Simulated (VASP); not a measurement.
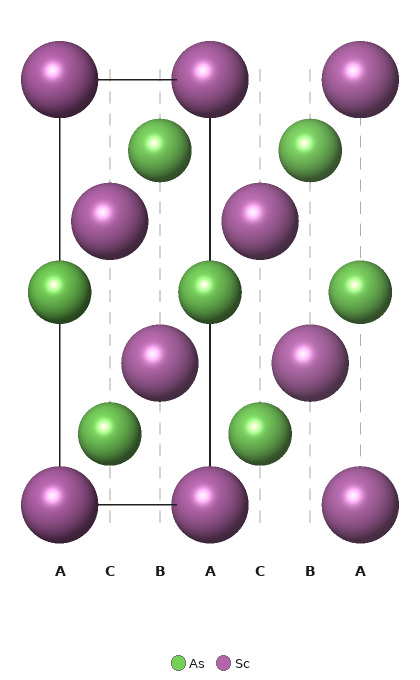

The picture looks along a close-packed row of the hexagonal mesh; [111] points upwards. The dashed lines mark the three columns A (0, 0), B (1/3, 2/3) and C (2/3, 1/3). The box is the hexagonal cell of the face-centred cubic lattice. The sequence starts with the first layer at or above the cell's origin.

System ScAs (space group Fm-3m, No. 225); source of the atomic positions: an entry of the Crystallography Open Database, as set up for an electronic-structure calculation.

> Read off the stacking sequence over one period.

Sc(A) – As(C) – Sc(B) – As(A) – Sc(C) – As(B) (six layers in 9.46 Å).

> How are the As layers alone stacked?

As layers alone: CAB, the cubic close-packed type.

> Which positions between or in the As layers do the other atoms fill?

Sc: three octahedral sites in each hexagonal cell.

Heights of the layers:

| layer | atoms (column) | height (Å) | to next (Å) |
| --- | --- | --- | --- |
| 1 | Sc(A) | 0.00 | 1.58 |
| 2 | As(C) | 1.58 | 1.58 |
| 3 | Sc(B) | 3.15 | 1.58 |
| 4 | As(A) | 4.73 | 1.58 |
| 5 | Sc(C) | 6.31 | 1.58 |
| 6 | As(B) | 7.89 | 1.58 |

Time and hardware: the PBE single point behind this (2 atoms in its input) took 17 s (wall time) on one MPI rank of Intel Xeon Platinum 8488C (Sapphire Rapids). Launch command: `mpirun -np 1 vasp_std > vasp.out`. The host was shared, so the time is rough.
